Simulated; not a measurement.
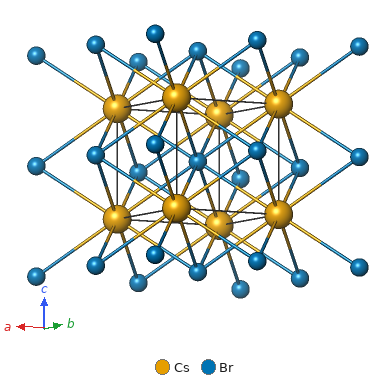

A ball-and-stick rendering, viewed from a general direction. The frame is the simulation cell; atoms at its boundary are shown with their periodic copies. Some neighbours outside the box are added.

Input deck:
```yaml
crystal:
  lattice:
    - [4.5148464361, 0.0, 0.0]
    - [0.0, 4.5148464361, 0.0]
    - [0.0, 0.0, 4.2469804043]
  atoms:
    - { symbol: Cs, position: [0.0, 0.0, 0.0] }
    - { symbol: Br, position: [0.5, 0.5, 0.5] }
kpoints:
  mp_grid: { grid: [6, 6, 6] }
  band_path:
    path: [[0.0, 0.0, 0.0], [0.0, 0.5, 0.0], [0.5, 0.5, 0.0], [0.5, 0.5, 0.5]]
    npoints: 1
hamiltonian:
  xc: pbe
scf:
  occupations: { method: fermi_dirac, width: 0.02 }
  n_extra_bands: 4
output:
  forces: true
  stress: true
  eigenvalues: true
```
Run as:
```sh
dft run input.yaml --threads 4 --pin off --max-ram 3686MiB --backend cpu --events-out ev --progress --plain --runs-dir out
```

The numbers come from DFT, PBE, plane waves, PAW, using a cutoff energy of 420 eV, k-grid 6×6×6, Fermi-Dirac smearing of 0.02 eV, no spin polarisation.

Question: Is it conducting or gapped at this level?

Answer: An insulator at this level, with a gap of 3.99 eV, indirect; the smallest direct gap is 4.01 eV.

Question: Give the pressure and its sign.

Answer: The computed pressure is -0.3 GPa (stretched: it would shrink).

The structure was taken from a structure based on an entry of the Crystallography Open Database. The cell was then strained or its atoms displaced on purpose. It went into a calculation with the program.

The PBE single point behind this (2 atoms in its input) took 1.6 s of wall time on 4 threads of Arm Neoverse N1, with a peak memory of 0.37 GiB. The host was shared, and the program was a development build.
